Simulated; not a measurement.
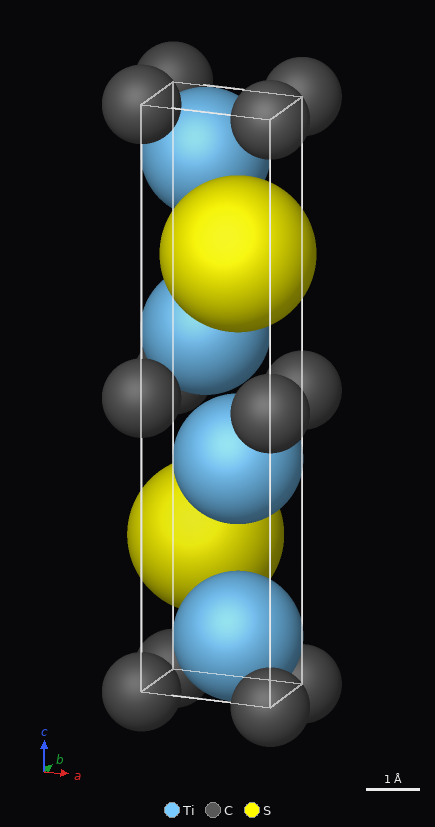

We look at a space-filling model of the crystal slightly off an axis. The box is the conventional unit cell; atoms on or close to its faces, edges and corners are drawn wherever they repeat. Cell: a = 3.25 Å, b = 3.25 Å, c = 11.33 Å, α = 90.00°, β = 90.00°, γ = 120.00°.

The structure is a structure as deposited in the Crystallography Open Database, scaled to 103.6 % of the listed volume; no relaxation was done. A calculation with the program used it as input.

**What can be read from this drawing?**

Formula: Ti2CS. The structure has P6_3/mmc (No. 194) symmetry and a primitive hexagonal lattice. Cell content 4 Ti, 2 C, 2 S; Z = 2.

Theory: DFT, PAW plane waves, PBE0. Numerical settings: a basis cut at 420 eV, k-points about 0.56 Å⁻¹ apart, Fermi-Dirac smearing of 0.1 eV, no spin polarisation.

**Predict the gap.**

A metal: bands cross the Fermi level.

**What charge does Bader's analysis assign to each element?**

Ti +1.71 e; C -2.09 e; S -1.32 e.

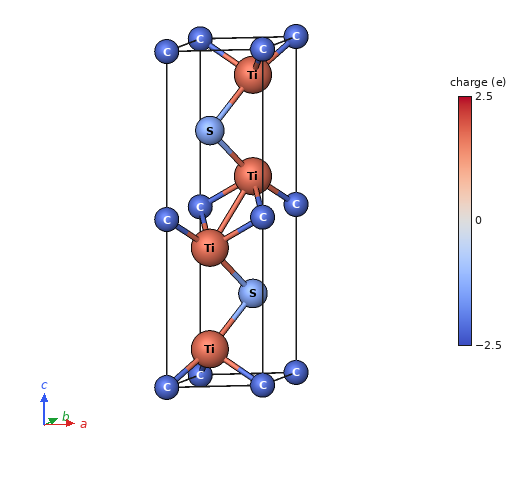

The atoms coloured by those charges. The run's cell of 8 atoms is drawn, so axes and origin can differ from the first picture.

**Is the structure relaxed at this level of theory?**

No. The largest force is 0.33 eV/Å, on Ti. The pressure is -10.8 GPa, so the cell would contract.

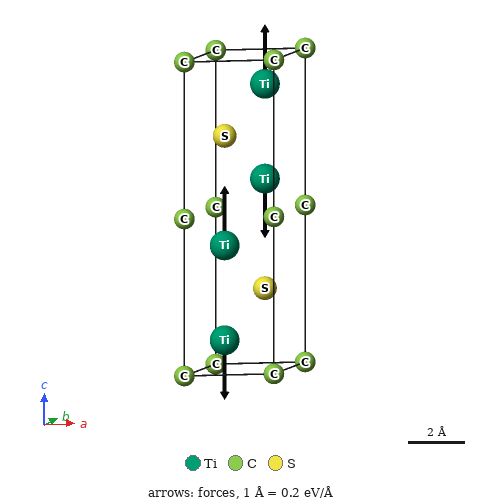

The forces as arrows. The run's cell of 8 atoms is drawn, so axes and origin can differ from the first picture.

Time and hardware: the run behind this (8 atoms in its input) needed 48 s of wall time on 2 threads (processor not recorded). The program was a development build.
